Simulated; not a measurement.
Geometry relaxation of Si15O (part 1 of 3)

- system: Si15O (defect cell, 16 atoms in the cell)
- method: DFT PBE, scalar-relativistic, plane waves, PAW, no spin polarisation

The structure derives from an entry of the Crystallography Open Database. Figures and captions count atoms from 1; the log counts them from 0 in places.

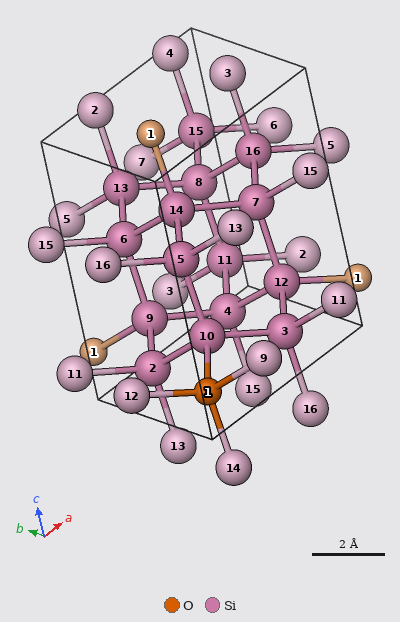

The starting structure (ball-and-stick view of the cell of the calculation, seen slightly off an axis; neighbours outside the cell are drawn fainter; atoms are numbered from 1 in the order of the input).

### Key numbers

```json
{"quantity": "outcome", "value": "converged"}
{"quantity": "electrons treated", "value": "66"}
{"quantity": "free energy", "value": "−10102.3577 eV"}
{"quantity": "Fermi energy", "value": "5.710 eV"}
{"quantity": "gap on the k-point mesh", "value": "0.71 eV"}
{"quantity": "final volume", "value": "327.28 Å³"}
{"quantity": "largest force (length of the vector) at the end", "value": "0.005 eV/Å"}
{"quantity": "hardware", "value": "2 threads of Arm Neoverse V1, 24 GiB of memory available, shared host"}
{"quantity": "wall time", "value": "67 s (CPU time 2.2 min)"}
{"quantity": "peak memory", "value": "0.62 GiB"}
```

### Input file
```yaml
crystal:
  lattice:
    - [0.0, 5.46967665, -5.46967665]
    - [5.46967665, 5.46967665, 0.0]
    - [5.46967665, 0.0, -5.46967665]
  atoms:
    - { symbol: O, position: [0.1174012094, 0.1364989963, 0.1131824662] }
    - { symbol: Si, position: [0.125, 0.625, 0.125] }
    - { symbol: Si, position: [0.625, 0.125, 0.125] }
    - { symbol: Si, position: [0.625, 0.625, 0.125] }
    - { symbol: Si, position: [0.125, 0.125, 0.625] }
    - { symbol: Si, position: [0.125, 0.625, 0.625] }
    - { symbol: Si, position: [0.625, 0.125, 0.625] }
    - { symbol: Si, position: [0.625, 0.625, 0.625] }
    - { symbol: Si, position: [0.2458366167, 0.7480863817, 0.2456011576] }
    - { symbol: Si, position: [0.2491975294, 0.2452411325, 0.2543293317] }
    - { symbol: Si, position: [0.75, 0.75, 0.25] }
    - { symbol: Si, position: [0.7488813594, 0.2536716763, 0.2427233955] }
    - { symbol: Si, position: [0.25, 0.75, 0.75] }
    - { symbol: Si, position: [0.2384530532, 0.2512572477, 0.7474649841] }
    - { symbol: Si, position: [0.75, 0.75, 0.75] }
    - { symbol: Si, position: [0.75, 0.25, 0.75] }
  host:
    lattice:
      - [0.0, 2.734838325, 2.734838325]
      - [2.734838325, 0.0, 2.734838325]
      - [2.734838325, 2.734838325, 0.0]
    atoms:
      - { symbol: Si, position: [0.75, 0.75, 0.75] }
      - { symbol: Si, position: [0.5, 0.5, 0.5] }
basis:
  ecutwfc: 420
  xc_grid: 2
kpoints:
  mp_grid: { grid: [2, 2, 2], shift: [0.0, 0.0, 0.0] }
hamiltonian:
  xc: pbe
scf:
  occupations: { method: gaussian, width: 0.01 }
output:
  forces: true
  stress: false
  eigenvalues: true
  charged_corrections:
    defect_position: [0.125, 0.125, 0.125]
    epsilon: [[12.9813, 0.0, 0.0], [0.0, 12.9813, 0.0], [0.0, 0.0, 12.9813]]
  write_density: true
  write_potential: true
  elf: true
  volumetric_format: npy
relax:
  adjacent_minimum: "off"
  f_tol: 0.025
  max_steps: 45
```

Launch command:
```bash
dft run input.yaml --threads 2 --pin off --max-ram 5120MiB --backend cpu --events-out ev --progress --plain --runs-dir out
```

### Output
```
Engine: dft, aarch64-unknown-linux-gnu
Pseudopotentials: kind: paw
Pseudopotential: O, paw, valence charge 6, recommended cutoff 420 eV (normal), O.paw
Pseudopotential: Si, paw, valence charge 4, recommended cutoff 420 eV (normal), Si.paw
Functional definition: PBE
  parameter kappa = 0.804
  parameter beta = 0.06672455060314922
  exchange = pbe_x(kappa = kappa, mu = beta*pi^2/3)
  correlation = pbe_c(beta = beta)
Crystal: 16 atoms, lattice volume = 327.277 Å³
Basis set: ecut = 420 eV, 6375 PW (Γ), exchange–correlation on 108×108×108 points (8 copies of the dense FFT grid, shifted against one another)
Bands: 49, of which v1, the nominal top of the filled ones, is band 33 counted from 1 (32 counted from 0)
Symmetry: 1 space group operations
Space group: P1 (ITA 1), of the structure as read, at distance tolerance 6.9e-5 Å
k-points: 8
Non-local potential: O, projectors of the file, l = 0: 2, l = 1: 2, l = 2: 1
Non-local potential: Si, projectors of the file, l = 0: 2, l = 1: 2, l = 2: 2
PAW form: soft (Blöchl's): semilocal exchange-correlation on the pseudo side does not see the compensation charge
PAW one-centre angular grid: O, 110 points (default); XC on 64 Gauss nodes
PAW one-centre angular grid: Si, 110 points (default); XC on 64 Gauss nodes
Initial density: superposition of atomic densities (neutral atoms: chi_scale 0, normalization atom), corrected by the library's trained network
Initial wavefunctions: pseudopotential atomic-orbital guess
Functional: x = pbe(κ = 0.804, μ = 0.2195149727645171), c = pbe(β = 0.06672455060314922)
SCF iter   1: F=—  HF=-10100.418123 eV  |F-HF|=—  |Δ(HF+E_count)|=         —  Δρ=3.34e-3  dr2=7.18e-2  ethr=1.77e-3  ⟨swp⟩=7.9  Hψ=2026  notcnv=0  defer=29
preconditioner: auto → Resta (q_TF=auto, 2.089 Å⁻¹)  ε∞=5.6  [insulator: Δε(μ)=0.162 eV  Ē_g=7.625 eV  σ=0.010 eV  W_gap=1.00  n_scr=58 (ndim 8)  ℏωp=16.4 eV  f_vac=0.000  D(μ)=0.00/eV (n_scr^D=0)  ε∞_Penn≈5.6]
SCF iter   2: F=—  HF=-10100.410817 eV  |F-HF|=—  |Δ(HF+E_count)|=   7.31e-3  Δρ=1.72e-3  dr2=2.29e-2  ethr=1.09e-4  ⟨swp⟩=2.0  Hψ=502  notcnv=0  defer=61
SCF iter   3: F=—  HF=-10100.407447 eV  |F-HF|=—  |Δ(HF+E_count)|=   3.37e-3  Δρ=2.85e-4  dr2=6.57e-4  ethr=3.47e-5  ⟨swp⟩=3.1  Hψ=595  notcnv=0  defer=65
SCF iter   4: F=—  HF=-10100.407527 eV  |F-HF|=—  |Δ(HF+E_count)|=   7.98e-5  Δρ=8.65e-5  dr2=3.22e-5  ethr=9.96e-7  ⟨swp⟩=2.0  Hψ=594  notcnv=0  defer=65
iter 5 did not close the SCF: its close was put off for the readings that it lacked (scf_convergence_deferred on its scf_iter line)
SCF iter   5: F=-10100.407564 eV  HF=-10100.407563 eV  |F-HF|=7.89e-7  |Δ(HF+E_count)|=   3.64e-5  Δρ=1.84e-5  dr2=1.45e-6  ethr=4.88e-8  ⟨swp⟩=2.0  Hψ=591  notcnv=0  defer=65
SCF iter   6: F=-10100.407565 eV  HF=-10100.407565 eV  |F-HF|=5.51e-9  |Δ(HF+E_count)|=   1.32e-6  Δρ=4.69e-6  dr2=1.04e-7  ethr=2.20e-9  ⟨swp⟩=20.9  Hψ=3508  notcnv=0
SCF 1 converged in 6 iterations: F = -10100.407565 eV  dr2 = 1.04e-7
  greatest PAW one-centre occupation: 0.876 electrons in one spin orbital (limit 2), on the O atom at site 0 (counted from 0), in its partial waves of l = 0
relax step   1: F+E_penalty+E_count = -10100.40756463 eV  Δ(F+E_penalty+E_count) = +0.000e0 eV  max|allowed force component| = 1.398e0 eV/Å  Δτ_max = 0.0000 Å  (6 SCF iters, dr2 threshold 1.56e-5 eV, accepted)
Initial density: handed on by an earlier stage of this run
Initial wavefunctions: those handed on with the density
iter 1 solved again at ethr=1.63e-4 eV; its pass at ethr=3.10e-3 eV (dr2=1.08e-1 eV) is discarded
SCF iter   1: F=—  HF=-10100.681185 eV  |F-HF|=—  |Δ(HF+E_count)|=         —  Δρ=4.02e-3  dr2=1.06e-1  ethr=1.63e-4  ⟨swp⟩=1.9  Hψ=1387  notcnv=0  defer=62
preconditioner: auto → Resta (q_TF=auto, 2.089 Å⁻¹)  ε∞=5.6  [insulator: Δε(μ)=0.073 eV  Ē_g=7.620 eV  σ=0.010 eV  W_gap=1.00  n_scr=58 (ndim 8)  ℏωp=16.4 eV  f_vac=0.000  D(μ)=0.00/eV (n_scr^D=0)  ε∞_Penn≈5.6]
SCF iter   2: F=—  HF=-10100.664910 eV  |F-HF|=—  |Δ(HF+E_count)|=   1.63e-2  Δρ=2.28e-3  dr2=3.70e-2  ethr=1.60e-4  ⟨swp⟩=1.0  Hψ=330  notcnv=0  defer=62
SCF iter   3: F=—  HF=-10100.655752 eV  |F-HF|=—  |Δ(HF+E_count)|=   9.16e-3  Δρ=3.63e-4  dr2=1.38e-3  ethr=5.61e-5  ⟨swp⟩=3.4  Hψ=631  notcnv=0  defer=62
SCF iter   4: F=—  HF=-10100.655648 eV  |F-HF|=—  |Δ(HF+E_count)|=   1.03e-4  Δρ=1.25e-4  dr2=6.20e-5  ethr=2.09e-6  ⟨swp⟩=2.5  Hψ=627  notcnv=0  defer=62
iter 5 did not close the SCF: its close was put off for the readings that it lacked (scf_convergence_deferred on its scf_iter line)
SCF iter   5: F=-10100.655678 eV  HF=-10100.655677 eV  |F-HF|=1.65e-6  |Δ(HF+E_count)|=   2.81e-5  Δρ=3.42e-5  dr2=4.49e-6  ethr=9.39e-8  ⟨swp⟩=2.0  Hψ=581  notcnv=0  defer=62
SCF iter   6: F=-10100.655680 eV  HF=-10100.655680 eV  |F-HF|=1.17e-7  |Δ(HF+E_count)|=   3.00e-6  Δρ=9.02e-6  dr2=3.51e-7  ethr=6.80e-9  ⟨swp⟩=19.6  Hψ=3511  notcnv=0
SCF 2 converged in 6 iterations: F = -10100.655680 eV  dr2 = 3.51e-7
relax step   2: F+E_penalty+E_count = -10100.65567969 eV  Δ(F+E_penalty+E_count) = -2.481e-1 eV  max|allowed force component| = 4.207e-1 eV/Å  Δτ_max = 0.1170 Å  (6 SCF iters, dr2 threshold 1.00e-4 eV, accepted)
SCF iter   1: F=—  HF=-10100.769830 eV  |F-HF|=—  |Δ(HF+E_count)|=         —  Δρ=4.32e-3  dr2=6.03e-2  ethr=6.68e-4  ⟨swp⟩=3.9  Hψ=943  notcnv=0  defer=62
preconditioner: auto → Resta (q_TF=auto, 2.089 Å⁻¹)  ε∞=5.6  [insulator: Δε(μ)=0.154 eV  Ē_g=7.623 eV  σ=0.010 eV  W_gap=1.00  n_scr=58 (ndim 8)  ℏωp=16.4 eV  f_vac=0.000  D(μ)=0.00/eV (n_scr^D=0)  ε∞_Penn≈5.6]
SCF iter   2: F=—  HF=-10100.758030 eV  |F-HF|=—  |Δ(HF+E_count)|=   1.18e-2  Δρ=1.74e-3  dr2=9.21e-3  ethr=9.13e-5  ⟨swp⟩=2.0  Hψ=631  notcnv=0  defer=62
SCF iter   3: F=—  HF=-10100.756557 eV  |F-HF|=—  |Δ(HF+E_count)|=   1.47e-3  Δρ=4.02e-4  dr2=6.98e-4  ethr=1.40e-5  ⟨swp⟩=3.0  Hψ=684  notcnv=0  defer=62
SCF iter   4: F=—  HF=-10100.756551 eV  |F-HF|=—  |Δ(HF+E_count)|=   6.61e-6  Δρ=9.37e-5  dr2=4.20e-5  ethr=1.06e-6  ⟨swp⟩=2.4  Hψ=532  notcnv=0  defer=62
iter 5 did not close the SCF: its close was put off for the readings that it lacked (scf_convergence_deferred on its scf_iter line)
SCF iter   5: F=-10100.756553 eV  HF=-10100.756552 eV  |F-HF|=1.08e-6  |Δ(HF+E_count)|=   1.45e-6  Δρ=2.42e-5  dr2=2.45e-6  ethr=6.36e-8  ⟨swp⟩=2.0  Hψ=579  notcnv=0  defer=62
SCF iter   6: F=-10100.756554 eV  HF=-10100.756554 eV  |F-HF|=8.14e-8  |Δ(HF+E_count)|=   1.67e-6  Δρ=5.70e-6  dr2=1.58e-7  ethr=3.72e-9  ⟨swp⟩=18.4  Hψ=3353  notcnv=0
SCF 3 converged in 6 iterations: F = -10100.756554 eV  dr2 = 1.58e-7
  greatest PAW one-centre occupation: 0.875 electrons in one spin orbital (limit 2), on the O atom at site 0 (counted from 0), in its partial waves of l = 0
relax step   3: F+E_penalty+E_count = -10100.75655397 eV  Δ(F+E_penalty+E_count) = -1.009e-1 eV  max|allowed force component| = 7.191e-1 eV/Å  Δτ_max = 0.0703 Å  (6 SCF iters, dr2 threshold 1.11e-5 eV, accepted)
iter 1 solved again at ethr=4.28e-4 eV; its pass at ethr=3.10e-3 eV (dr2=2.83e-1 eV) is discarded
SCF iter   1: F=—  HF=-10101.130504 eV  |F-HF|=—  |Δ(HF+E_count)|=         —  Δρ=1.04e-2  dr2=2.87e-1  ethr=4.28e-4  ⟨swp⟩=1.1  Hψ=1564  notcnv=0  defer=61
preconditioner: auto → Resta (q_TF=auto, 2.089 Å⁻¹)  ε∞=5.6  [insulator: Δε(μ)=0.219 eV  Ē_g=7.665 eV  σ=0.010 eV  W_gap=1.00  n_scr=58 (ndim 8)  ℏωp=16.4 eV  f_vac=0.000  D(μ)=0.00/eV (n_scr^D=0)  ε∞_Penn≈5.6]
SCF iter   2: F=—  HF=-10101.071504 eV  |F-HF|=—  |Δ(HF+E_count)|=   5.90e-2  Δρ=4.30e-3  dr2=4.59e-2  ethr=4.28e-4  ⟨swp⟩=2.0  Hψ=617  notcnv=0  defer=61
SCF iter   3: F=—  HF=-10101.066006 eV  |F-HF|=—  |Δ(HF+E_count)|=   5.50e-3  Δρ=7.78e-4  dr2=1.22e-3  ethr=6.96e-5  ⟨swp⟩=2.9  Hψ=687  notcnv=0  defer=66
SCF iter   4: F=—  HF=-10101.066537 eV  |F-HF|=—  |Δ(HF+E_count)|=   5.31e-4  Δρ=1.43e-4  dr2=7.39e-5  ethr=1.86e-6  ⟨swp⟩=2.0  Hψ=639  notcnv=0  defer=66
iter 5 did not close the SCF: its close was put off for the readings that it lacked (scf_convergence_deferred on its scf_iter line)
SCF iter   5: F=-10101.066574 eV  HF=-10101.066570 eV  |F-HF|=4.80e-6  |Δ(HF+E_count)|=   3.29e-5  Δρ=3.84e-5  dr2=5.96e-6  ethr=1.12e-7  ⟨swp⟩=2.0  Hψ=512  notcnv=0  defer=66
SCF iter   6: F=-10101.066576 eV  HF=-10101.066576 eV  |F-HF|=1.32e-7  |Δ(HF+E_count)|=   6.12e-6  Δρ=8.65e-6  dr2=2.92e-7  ethr=9.02e-9  ⟨swp⟩=18.6  Hψ=3439  notcnv=0
SCF 4 converged in 6 iterations: F = -10101.066576 eV  dr2 = 2.92e-7
  greatest PAW one-centre occupation: 0.870 electrons in one spin orbital (limit 2), on the O atom at site 0 (counted from 0), in its partial waves of l = 0
relax step   4: F+E_penalty+E_count = -10101.06657594 eV  Δ(F+E_penalty+E_count) = -3.100e-1 eV  max|allowed force component| = 8.901e-1 eV/Å  Δτ_max = 0.1989 Å  (6 SCF iters, dr2 threshold 4.68e-5 eV, accepted)
iter 1 solved again at ethr=3.62e-4 eV; its pass at ethr=3.10e-3 eV (dr2=2.39e-1 eV) is discarded
SCF iter   1: F=—  HF=-10101.460838 eV  |F-HF|=—  |Δ(HF+E_count)|=         —  Δρ=9.87e-3  dr2=2.43e-1  ethr=3.62e-4  ⟨swp⟩=1.2  Hψ=1550  notcnv=0  defer=62
preconditioner: auto → Resta (q_TF=auto, 2.089 Å⁻¹)  ε∞=5.5  [insulator: Δε(μ)=0.163 eV  Ē_g=7.744 eV  σ=0.010 eV  W_gap=1.00  n_scr=58 (ndim 8)  ℏωp=16.4 eV  f_vac=0.000  D(μ)=0.00/eV (n_scr^D=0)  ε∞_Penn≈5.5]
SCF iter   2: F=—  HF=-10101.418151 eV  |F-HF|=—  |Δ(HF+E_count)|=   4.27e-2  Δρ=4.45e-3  dr2=4.20e-2  ethr=3.62e-4  ⟨swp⟩=2.9  Hψ=661  notcnv=0  defer=62
SCF iter   3: F=—  HF=-10101.413653 eV  |F-HF|=—  |Δ(HF+E_count)|=   4.50e-3  Δρ=2.05e-3  dr2=8.56e-3  ethr=6.36e-5  ⟨swp⟩=2.6  Hψ=783  notcnv=0  defer=66
SCF iter   4: F=—  HF=-10101.414146 eV  |F-HF|=—  |Δ(HF+E_count)|=   4.93e-4  Δρ=6.22e-4  dr2=9.97e-4  ethr=1.30e-5  ⟨swp⟩=2.0  Hψ=640  notcnv=0  defer=66
SCF iter   5: F=—  HF=-10101.414386 eV  |F-HF|=—  |Δ(HF+E_count)|=   2.39e-4  Δρ=9.95e-5  dr2=4.40e-5  ethr=1.51e-6  ⟨swp⟩=2.0  Hψ=513  notcnv=0  defer=66
SCF iter   6: F=-10101.414415 eV  HF=-10101.414412 eV  |F-HF|=2.43e-6  |Δ(HF+E_count)|=   2.66e-5  Δρ=2.43e-5  dr2=3.66e-6  ethr=6.67e-8  ⟨swp⟩=21.9  Hψ=3852  notcnv=0
SCF 5 converged in 6 iterations: F = -10101.414415 eV  dr2 = 3.66e-6
  greatest PAW one-centre occupation: 0.866 electrons in one spin orbital (limit 2), on the O atom at site 0 (counted from 0), in its partial waves of l = 0
relax step   5: F+E_penalty+E_count = -10101.41441473 eV  Δ(F+E_penalty+E_count) = -3.478e-1 eV  max|allowed force component| = 9.865e-1 eV/Å  Δτ_max = 0.1952 Å  (6 SCF iters, dr2 threshold 1.00e-4 eV, accepted)
iter 1 solved again at ethr=2.66e-4 eV; its pass at ethr=3.10e-3 eV (dr2=1.76e-1 eV) is discarded
SCF iter   1: F=—  HF=-10101.864139 eV  |F-HF|=—  |Δ(HF+E_count)|=         —  Δρ=6.58e-3  dr2=1.79e-1  ethr=2.66e-4  ⟨swp⟩=1.9  Hψ=1546  notcnv=0  defer=65
preconditioner: auto → Resta (q_TF=auto, 2.089 Å⁻¹)  ε∞=5.5  [insulator: Δε(μ)=0.560 eV  Ē_g=7.780 eV  σ=0.010 eV  W_gap=1.00  n_scr=58 (ndim 8)  ℏωp=16.4 eV  f_vac=0.000  D(μ)=0.00/eV (n_scr^D=0)  ε∞_Penn≈5.5]
SCF iter   2: F=—  HF=-10101.830672 eV  |F-HF|=—  |Δ(HF+E_count)|=   3.35e-2  Δρ=3.45e-3  dr2=3.72e-2  ethr=2.66e-4  ⟨swp⟩=2.1  Hψ=562  notcnv=0  defer=65
SCF iter   3: F=—  HF=-10101.826400 eV  |F-HF|=—  |Δ(HF+E_count)|=   4.27e-3  Δρ=1.83e-3  dr2=1.40e-2  ethr=5.64e-5  ⟨swp⟩=3.0  Hψ=763  notcnv=0  defer=66
SCF iter   4: F=—  HF=-10101.823926 eV  |F-HF|=—  |Δ(HF+E_count)|=   2.47e-3  Δρ=5.22e-4  dr2=1.30e-3  ethr=2.12e-5  ⟨swp⟩=2.5  Hψ=684  notcnv=0  defer=66
SCF iter   5: F=—  HF=-10101.823840 eV  |F-HF|=—  |Δ(HF+E_count)|=   8.51e-5  Δρ=1.14e-4  dr2=7.55e-5  ethr=1.52e-7  ⟨swp⟩=22.0  Hψ=4264  notcnv=0
SCF iter   6: F=-10101.823878 eV  HF=-10101.823877 eV  |F-HF|=1.01e-6  |Δ(HF+E_count)|=   3.70e-5  Δρ=3.65e-5  dr2=9.26e-6  ethr=1.14e-7  ⟨swp⟩=14.8  Hψ=3669  notcnv=0
SCF 6 converged in 6 iterations: F = -10101.823878 eV  dr2 = 9.26e-6
  greatest PAW one-centre occupation: 0.863 electrons in one spin orbital (limit 2), on the O atom at site 0 (counted from 0), in its partial waves of l = 0
relax step   6: F+E_penalty+E_count = -10101.82387849 eV  Δ(F+E_penalty+E_count) = -4.095e-1 eV  max|allowed force component| = 4.490e-1 eV/Å  Δτ_max = 0.2000 Å  (6 SCF iters, dr2 threshold 1.00e-4 eV, accepted)
```
